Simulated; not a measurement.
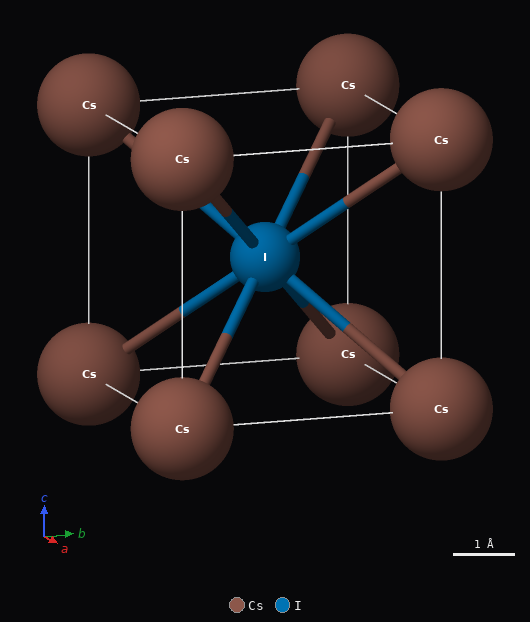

Figure 1. The input geometry (ball-and-stick view of the cell of the calculation, seen slightly off an axis). Near neighbours in the crystal (not all of them lie inside the picture): Cs has 8 I at 3.95 Å; I has 8 Cs at 3.95 Å.

## CsI: dielectric-response calculation

- system: CsI (Pm-3m, 2 atoms in the cell)
- method: DFT, PBE, plane-wave PAW, default files, scalar-relativistic, no spin polarisation

It belongs to a series of runs on one base structure; here: electronic dielectric tensor.

Input file:
```yaml
crystal:
  lattice:
    - [4.5667, 0.0, 0.0]
    - [0.0, 4.5667, 0.0]
    - [0.0, 0.0, 4.5667]
  atoms:
    - { symbol: Cs, position: [0.0, 0.0, 0.0] }
    - { symbol: I, position: [0.5, 0.5, 0.5] }
kpoints:
  mp_grid: { grid: [6, 6, 6] }
scf:
  occupations: { method: fixed }
hamiltonian:
  xc: pbe
  pseudopotentials: { kind: paw }
output:
  forces: true
dielectric:
  field_mesh: kpoints
```

Run on 1 thread of an x86-64 CPU, shared host.

Command:
```bash
dft run input.yaml --threads 1 --pin off --max-ram 2560MiB --backend cpu --events-out ev --progress --plain --runs-dir out
```

The program's output:
```
Engine: dft, x86_64-unknown-linux-gnu
Pseudopotentials: kind: paw
Pseudopotential: Cs, paw, valence charge 9, recommended cutoff 420 eV (normal), Cs.paw
Pseudopotential: I, paw, valence charge 17, recommended cutoff 420 eV (normal), I.paw
Functional definition: PBE
  parameter kappa = 0.804
  parameter beta = 0.06672455060314922
  exchange = pbe_x(kappa = kappa, mu = beta*pi^2/3)
  correlation = pbe_c(beta = beta)
Crystal: 2 atoms, lattice volume = 95.237 Å³
Basis set: ecut = 420 eV, 1863 PW (Γ), exchange–correlation on 64×64×64 points (8 copies of the dense FFT grid, shifted against one another)
Bands: 17, of which v1, the nominal top of the filled ones, is band 13 counted from 1 (12 counted from 0)
Symmetry: 48 space group operations
k-points: 40 of 216 (irreducible under 8 space group operations, time reversal used)
Non-local potential: Cs, projectors of the file, l = 0: 3, l = 1: 2, l = 2: 2, l = 3: 2
Non-local potential: I, projectors of the file, l = 0: 2, l = 1: 2, l = 2: 2, l = 3: 2
PAW form: soft (Blöchl's): semilocal exchange-correlation on the pseudo side does not see the compensation charge
PAW one-centre angular grid: Cs, 194 points (default); XC on 64 Gauss nodes
PAW one-centre angular grid: I, 590 points (default); XC on 64 Gauss nodes
Initial density: superposition of atomic densities (neutral atoms: chi_scale 0, normalization atom), corrected by the library's trained network
Initial wavefunctions: pseudopotential atomic-orbital guess
Functional: x = pbe(κ = 0.804, μ = 0.2195149727645171), c = pbe(β = 0.06672455060314922)
SCF iter   1: F=—  HF=-13186.738347 eV  |F-HF|=—  |Δ(HF+E_count)|=         —  Δρ=3.73e-4  dr2=1.07e-4  ethr=1.77e-3  ⟨swp⟩=6.5  Hψ=3267  notcnv=0  defer=68
preconditioner: auto → Resta (q_TF=auto, 2.197 Å⁻¹)  ε∞=2.7  [insulator: Δε(μ)=3.900 eV  Ē_g=10.861 eV  n_scr=18 (ndim 8)  ℏωp=14.2 eV  f_vac=0.025  ε∞_Penn≈2.7]
SCF iter   2: F=—  HF=-13186.738871 eV  |F-HF|=—  |Δ(HF+E_count)|=   5.24e-4  Δρ=2.35e-4  dr2=4.21e-5  ethr=4.12e-7  ⟨swp⟩=3.1  Hψ=1902  notcnv=0  defer=75
SCF iter   3: F=—  HF=-13186.739123 eV  |F-HF|=—  |Δ(HF+E_count)|=   2.52e-4  Δρ=7.72e-5  dr2=6.97e-6  ethr=1.62e-7  ⟨swp⟩=2.0  Hψ=1285  notcnv=0  defer=75
SCF iter   4: F=—  HF=-13186.739124 eV  |F-HF|=—  |Δ(HF+E_count)|=   9.34e-7  Δρ=3.70e-5  dr2=8.49e-7  ethr=2.68e-8  ⟨swp⟩=2.0  Hψ=1197  notcnv=0  defer=70
SCF iter   5: F=—  HF=-13186.739125 eV  |F-HF|=—  |Δ(HF+E_count)|=   1.50e-6  Δρ=1.04e-5  dr2=9.10e-8  ethr=3.26e-9  ⟨swp⟩=2.0  Hψ=1200  notcnv=0  defer=63
SCF iter   6: F=—  HF=-13186.739125 eV  |F-HF|=—  |Δ(HF+E_count)|=   5.46e-8  Δρ=2.73e-6  dr2=6.23e-9  ethr=3.50e-10  ⟨swp⟩=2.0  Hψ=1200  notcnv=0  defer=63
SCF iter   7: F=-13186.739125 eV  HF=-13186.739125 eV  |F-HF|=1.09e-11  |Δ(HF+E_count)|=   2.55e-9  Δρ=3.11e-7  dr2=5.46e-11  ethr=1.00e-12  ⟨swp⟩=8.6  Hψ=4683  notcnv=0
SCF 1 converged in 7 iterations: F = -13186.739125 eV  dr2 = 5.46e-11
  greatest PAW one-centre occupation: 0.999 electrons in one spin orbital (limit 2), on the I atom at site 1 (counted from 0), in its partial waves of l = 2
DFPT response loops at Γ: preconditioner auto → none (the input reference at scf.mixing.eps_inf says where Resta's filter doesn't serve); β = 0.50; Broyden in place of MSR1
SCF converged after 7 iterations
Free energy (F): -13186.739125 eV
Harris-Foulkes:  -13186.739125 eV  (|F-HF|=1.09e-11)
Internal energy: -13186.739125 eV  (E = F + TS)
E sigma→0 (E₀):  -13186.739125 eV
Fermi energy:    3.981684 eV
--- Per-component energies (eV) ---
  E_band       = -434.281758
  E_kinetic    = 331.752171
  E_local      = -2447.954700  (includes V_loc(G=0)·N_el)
  E_nonlocal   = -60.042306
  E_hartree    = 1218.294293
  E_xc         = -303.040374
  E_vxc        = -255.934431  (∫ρ·V_xc dr)
  E_paw        = -9883.758104  (= ΣΔE_a)
  E_vpaw       = -438.690894  (= ΣTr[D̂ρ^β])
  E_aug_tail   = 0.000003  (compensation charges beyond the density's cutoff)
  E_ewald      = -2041.990108
  E_smearing   = -0.000000  (= −TS)
  E_closure    = 0.000000  (closes the sum)
  Σ components = -13186.739125   (vs F -13186.739125, Δ=0.00e0)
--- Forces (eV/Å), atoms counted from 1 ---
  atom   1  Cs    -0.00000000    -0.00000000     0.00000000
  atom   2  I      0.00000000     0.00000000     0.00000000
  max |Σ_I F_I| component: 6.25e-30 eV/Å
--- Band table (eV; the first three rows and the last of 40) ---
  k-point 0: bands = ["-38.9063", "-38.9063", "-38.9063", "-38.9049", "-38.9049", "-16.3861", "-6.6705", "-3.0905", "-3.0905", "-3.0905", "3.8963", "3.8963", "3.8963", "7.8713", "8.1778", "8.1778", "11.7670"]
  k-point 1: bands = ["-38.9063", "-38.9063", "-38.9063", "-38.9049", "-38.9049", "-16.3800", "-6.6728", "-3.1304", "-3.0748", "-3.0748", "3.4280", "3.8598", "3.8598", "8.3422", "8.4412", "8.7888", "11.6737"]
  k-point 2: bands = ["-38.9063", "-38.9063", "-38.9063", "-38.9049", "-38.9048", "-16.3676", "-6.6797", "-3.1981", "-3.0429", "-3.0429", "2.7216", "3.7844", "3.7844", "8.7966", "9.6135", "10.0849", "11.4576"]
  k-point 39: bands = ["-38.9064", "-38.9064", "-38.9064", "-38.9046", "-38.9046", "-16.3181", "-6.3967", "-3.3419", "-3.3419", "-3.3419", "2.6826", "2.6826", "2.6826", "11.1701", "11.1701", "11.1701", "11.8555"]
--- Dielectric response (ions clamped): 1 representative field direction + reference, on 40 of 216 k-points (Σ response iterations 8) ---
  k mesh reduced under 8 symmetry operations, with k and −k counted as one. Each operation leaves every solved perturbation unchanged. A smaller set is not considered because the run solves the response to a homogeneous field
  ε∞ (high-frequency dielectric tensor):
        3.345881    -0.000000    -0.000000
        0.000000     3.345881     0.000000
        0.000000     0.000000     3.345881
  Born effective charges Z* (e; rows j = field, columns β = displacement):
    site 0:
         1.32400    0.00000   -0.00000
        -0.00000    1.32400    0.00000
         0.00000    0.00000    1.32400
    site 1:
        -1.32400   -0.00000    0.00000
         0.00000   -1.32400    0.00000
         0.00000    0.00000   -1.32400
  Z* charge neutrality: 3.895e-5 e pre-enforcement
  k-mesh period / interband length: 27.4 Å / 1.80 Å = 15.24 at k = (0.0000, 0.0000, 0.0000), direct gap 3.975 eV — 14 or more, which is no proof of convergence
```

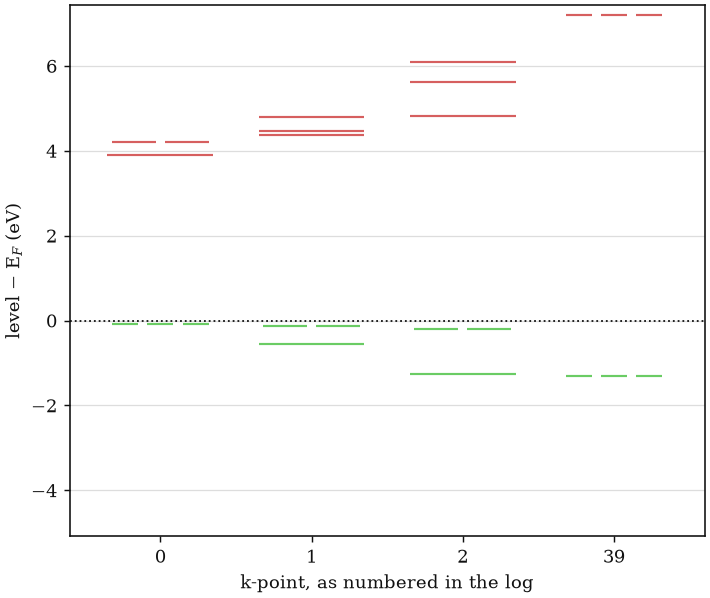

Figure 2. Kohn–Sham levels near the Fermi level (dotted) at the few k-points that the log prints; levels within 0.02 eV of each other stand side by side. Among these points the highest filled and lowest empty levels are 3.97 eV apart; the gap on the full mesh, 3.89 eV, has an edge at a point that isn't printed.

Key numbers:

```json
{"quantity": "outcome", "value": "converged"}
{"quantity": "space group (tolerance 0.01 Å)", "value": "Pm-3m (221)"}
{"quantity": "electrons treated", "value": "26"}
{"quantity": "free energy", "value": "−13186.7391 eV"}
{"quantity": "Fermi energy", "value": "3.982 eV"}
{"quantity": "gap on the k-point mesh", "value": "3.89 eV"}
{"quantity": "largest force (length of the vector)", "value": "under 0.001 eV/Å"}
{"quantity": "ε∞ (xx, yy, zz)", "value": "3.35, 3.35, 3.35"}
{"quantity": "Born charges (mean of the diagonal)", "value": "Cs1 (1.32 e); I2 (−1.32 e)"}
{"quantity": "wall time", "value": "7 s"}
{"quantity": "peak memory", "value": "0.6 GiB"}
```
